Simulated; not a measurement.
# Sn₁₆S₁₆F (cell with a defect): what the fields show

Input file:

```
crystal:
  lattice:
    - [0.0, 0.0, 8.9131336932]
    - [0.0, 8.0445141918, -4.4565668466]
    - [-11.4474432809, 0.0, 0.0]
  atoms:
    - { symbol: Sn, position: [0.2472475836, 0.125, 0.3784747612] }
    - { symbol: Sn, position: [0.7472475836, 0.125, 0.3784747612] }
    - { symbol: Sn, position: [0.4972475836, 0.625, 0.3784747612] }
    - { symbol: Sn, position: [0.9972475836, 0.625, 0.3784747612] }
    - { symbol: Sn, position: [0.5027524164, 0.375, 0.6215252388] }
    - { symbol: Sn, position: [0.0027524164, 0.375, 0.6215252388] }
    - { symbol: Sn, position: [0.7527524164, 0.875, 0.6215252388] }
    - { symbol: Sn, position: [0.2527524164, 0.875, 0.6215252388] }
    - { symbol: Sn, position: [0.6222475836, 0.375, 0.1215252388] }
    - { symbol: Sn, position: [0.1222475836, 0.375, 0.1215252388] }
    - { symbol: Sn, position: [0.8722475836, 0.875, 0.1215252388] }
    - { symbol: Sn, position: [0.3722475836, 0.875, 0.1215252388] }
    - { symbol: Sn, position: [0.1295953832, 0.1255479963, 0.8794680601], spin: 0.167 }
    - { symbol: Sn, position: [0.6202054464, 0.1219111351, 0.8807178695], spin: 0.167 }
    - { symbol: Sn, position: [0.3777524164, 0.625, 0.8784747612] }
    - { symbol: Sn, position: [0.8777524164, 0.625, 0.8784747612] }
    - { symbol: S, position: [0.0738047424, 0.125, 0.650147309] }
    - { symbol: S, position: [0.5738047424, 0.125, 0.650147309] }
    - { symbol: S, position: [0.3238047424, 0.625, 0.650147309] }
    - { symbol: S, position: [0.8238047424, 0.625, 0.650147309] }
    - { symbol: S, position: [0.6761952576, 0.375, 0.349852691] }
    - { symbol: S, position: [0.1761952576, 0.375, 0.349852691] }
    - { symbol: S, position: [0.9261952576, 0.875, 0.349852691] }
    - { symbol: S, position: [0.4261952576, 0.875, 0.349852691] }
    - { symbol: S, position: [0.4446274253, 0.3701853749, 0.8555065636], spin: 0.167 }
    - { symbol: S, position: [0.9488047424, 0.375, 0.849852691] }
    - { symbol: S, position: [0.6988047424, 0.875, 0.849852691] }
    - { symbol: S, position: [0.1920767726, 0.8750091377, 0.8460104454], spin: 0.167 }
    - { symbol: S, position: [0.2972882687, 0.1179539672, 0.1609239287], spin: 0.167 }
    - { symbol: S, position: [0.8011952576, 0.125, 0.150147309] }
    - { symbol: S, position: [0.5511952576, 0.625, 0.150147309] }
    - { symbol: S, position: [0.0511952576, 0.625, 0.150147309] }
    - { symbol: F, position: [0.3814895323, 0.1238619815, 0.9590303254], spin: 0.167 }
  host:
    lattice:
      - [11.4474432809, 0.0, 0.0]
      - [0.0, 4.0222570959, 0.0]
      - [0.0, 0.0, 4.4565668466]
    atoms:
      - { symbol: Sn, position: [0.6215252388, 0.25, 0.3694951673] }
      - { symbol: Sn, position: [0.3784747612, 0.75, 0.6305048327] }
      - { symbol: Sn, position: [0.8784747612, 0.75, 0.8694951673] }
      - { symbol: Sn, position: [0.1215252388, 0.25, 0.1305048327] }
      - { symbol: S, position: [0.349852691, 0.25, 0.0226094849] }
      - { symbol: S, position: [0.650147309, 0.75, 0.9773905151] }
      - { symbol: S, position: [0.150147309, 0.75, 0.5226094849] }
      - { symbol: S, position: [0.849852691, 0.25, 0.4773905151] }
basis:
  ecutwfc: 420
  xc_grid: 2
kpoints:
  mp_grid: { grid: [2, 2, 2], shift: [0.0, 0.0, 0.0] }
hamiltonian:
  xc: pbe
scf:
  occupations: { method: gaussian, width: 0.01 }
output:
  forces: true
  stress: false
  eigenvalues: true
  populations: true
  charged_corrections:
    defect_position: [0.3875, 0.125, 0.95833333]
    epsilon: [[25.5208, 0.0, 0.0], [0.0, 37.3678, 0.0], [0.0, 0.0, 26.6781]]
  write_density: true
  write_potential: true
  elf: true
  volumetric_format: npy
magnetization:
  spin_polarized: true
relax:
  adjacent_minimum: "off"
  f_tol: 0.025
  max_steps: 45
```

Launched as:

```sh
dft run input.yaml --threads 4 --pin off --max-ram 10240MiB --backend cpu --events-out ev --progress --plain --runs-dir out
```

The fields are those of the run's last geometry, not of the input's.

The program warned that a starting moment wasn't kept; spin-polarised.

Level of theory: DFT PBE, scalar-relativistic, plane waves, PAW.

The density is the valence pseudo-density of a PAW calculation; it isn't the true density close to the nuclei.

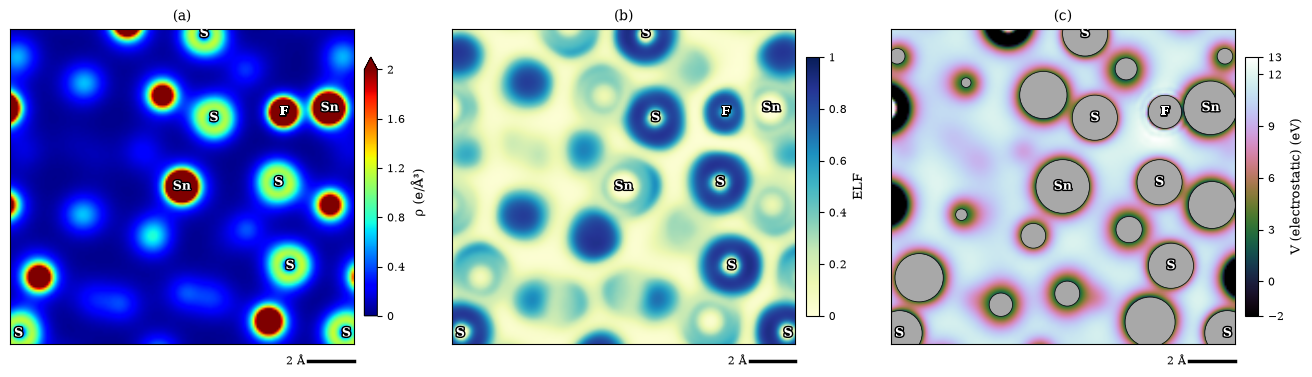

Figure 1. (a) valence electron density; (b) electron localisation function; (c) electrostatic potential (local pseudopotential plus Hartree) felt by an electron on the (111) plane of the calculation cell. Grey discs cover the atomic cores in the potential map.

What do the fields say about this system?

Atoms in the plane: Sn, S and F. Atoms just off the plane (Sn, 0.4 Å away and S, 0.8 Å away) can leave unmarked features too. Sn–F (2.03 Å): ρ is about 0.65 e/Å³ halfway; the ELF peaks at about 0.75 in the valence shell of F, 0.6 Å from its nucleus, and is about 0.20 at the midpoint (no localised pair shows between them). Between the atoms the lowest density in this plane is 0.02 e/Å³. The ELF also peaks beside S and F, away from the bonds: lone-pair regions. Outside the cores the potential energy rises away from the atoms and is highest about 1.3 Å from the nearest atoms; its zero is arbitrary.

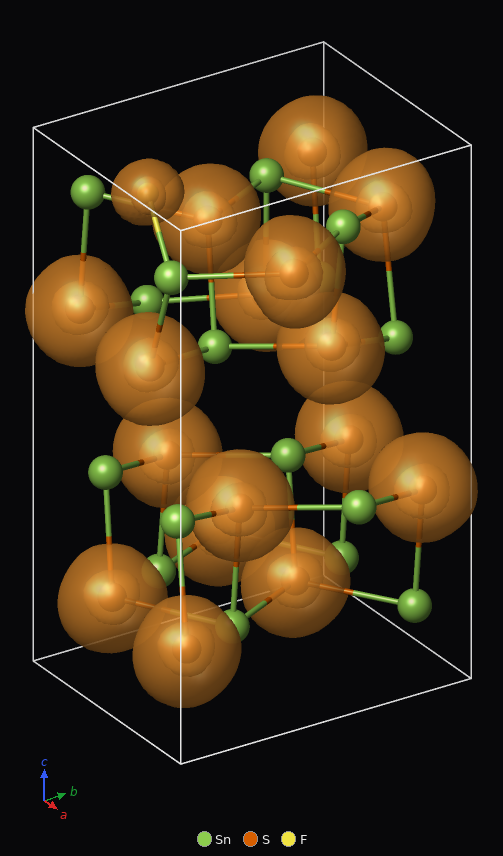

Figure 2. Isosurface of the electron localisation function at 0.75 (orange), seen slightly off an axis. Core shells and regions of very low density are left out. Sticks mark near contacts.

Describe the localisation domains.

The ELF exceeds this value in one region wrapped around F (its valence shell) and 16 regions wrapped around S (the valence shell of each), counted in one cell of 33 atoms. Any copies at cell faces, edges or corners count once. Profiles from the grid: Sn–S (2.59 Å): the ELF peaks at about 0.85 in the valence shell of S, 0.8 Å from its nucleus, and is about 0.50 at the midpoint.

Timing: the PBE relaxation behind this (33 atoms in its input) took 13 min of wall time on 4 threads of Intel Xeon 6975P-C (Granite Rapids), with a peak memory of 4.4 GiB. The machine was shared with other jobs. The program was a development build.
